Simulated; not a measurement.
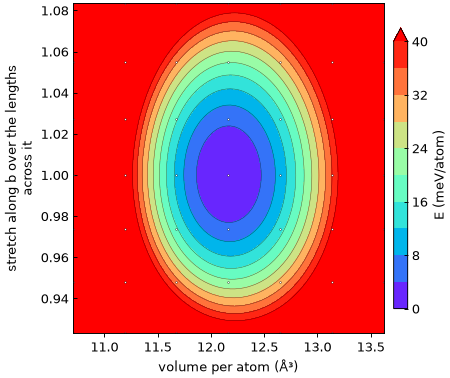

Al₂InN₃ (Cmc2_1, No. 36; 12 atoms in the cell). The energy is mapped over volume and the cell's shape. Coordinates scanned: (1) volume per atom; (2) stretch along b over the lengths across it, relative to the relaxed cell. Nothing is relaxed (fractional coordinates fixed). The scan uses a 7 × 7 grid. Points are written as (first, second). Energies: meV/atom, counted from the lowest grid point. All numbers below come from DFT PBE, scalar-relativistic, plane waves, PAW. Settings: cutoff 520 eV, k-mesh 6×6×6, gaussian smearing 0.05 eV, no spin polarisation.

Drawn: filled contours, dots at the grid points, one colour for all values above the top of the scale. Between grid points the surface is interpolated.

Where is the minimum, and how stiff is the well along each coordinate?

The interpolated minimum is at volume per atom ≈ 12.16 Å³, the second coordinate ≈ 1.000. The curvatures there are about 1 eV/(Å³)² and 174 eV, with a cross term of about 0 eV/Å³ (per cell of 12 atoms). Round the minimum the two coordinates are nearly uncoupled.

PAW datasets: the set soft_1.

Cost: the run behind this (12 atoms in its input) needed 9.9 min of wall time on 4 threads of Arm Neoverse V1. Command: `dft run input.yaml --threads 4 --pin off --max-ram 8192MiB --backend cpu --events-out ev --progress --plain --runs-dir out`. The host was shared, so the time is rough. The program was a development build.
